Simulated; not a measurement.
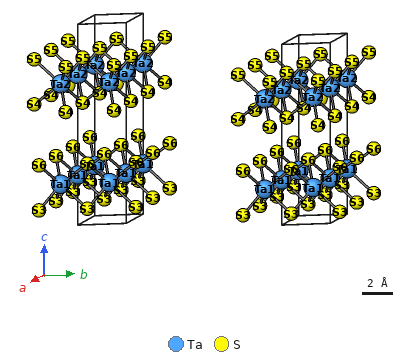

Two geometries of crystalline TaS₂ (set up in P6_3/mmc), drawn at one scale. One is the start of a relaxation, the other its converged end. A ball-and-stick model of the cell of the calculation, repeated 2 × 1 × 1 with one cell outlined, seen slightly off an axis.

Theory: DFT PBE, scalar-relativistic, plane waves, PAW. Set-up: plane-wave cutoff 420 eV; k-point mesh 12 × 12 × 4; occupations gaussian; smearing width 0.1 eV; no spin polarisation; cell and atoms relaxed; force threshold 0.005 eV/Å; at most 80 steps.

**Which of the two is the end point?**

The left one is the relaxed one. After 8 accepted moves (10 points after the start) the energy has fallen by 6.0 meV per atom. The largest force component goes from 0.21 to 0.00015 eV/Å. Pressure: 1.45 GPa at the start and 0.01 GPa at the end. The SCF was repeated twice at an unchanged geometry on a basis and grid sized afresh for the cell, which shifted the energy by 0.6 meV per atom at most. The largest moves relative to the cell, 0.16 Å, are those of S3, S4, S5 and S6. S6 goes along −c. Ta stays in place. The volume changes by +11.2 %, with a = b 3.339 → 3.340 Å (+0.1 %), c 12.551 → 13.946 Å (+11.1 %). Near-neighbour distances that change, for instance: Ta1–S3 2.473 → 2.483 Å. The space group stays P6_3/mmc (No. 194).

Limits of the set-up: without a dispersion correction the spacing of layers or molecules that only dispersion holds together is unreliable.

Timing: a run of the PBE cell relaxation behind this (6 atoms in its input) took 3.3 min of wall time on one thread of AMD EPYC 7R43 (Zen 3), with a peak memory of 0.55 GiB. Command: `dft run input.yaml --threads 1 --pin off --max-ram 2560MiB --backend cpu --events-out ev --progress --plain --runs-dir out`. The host was shared with other jobs. The program was a development build.
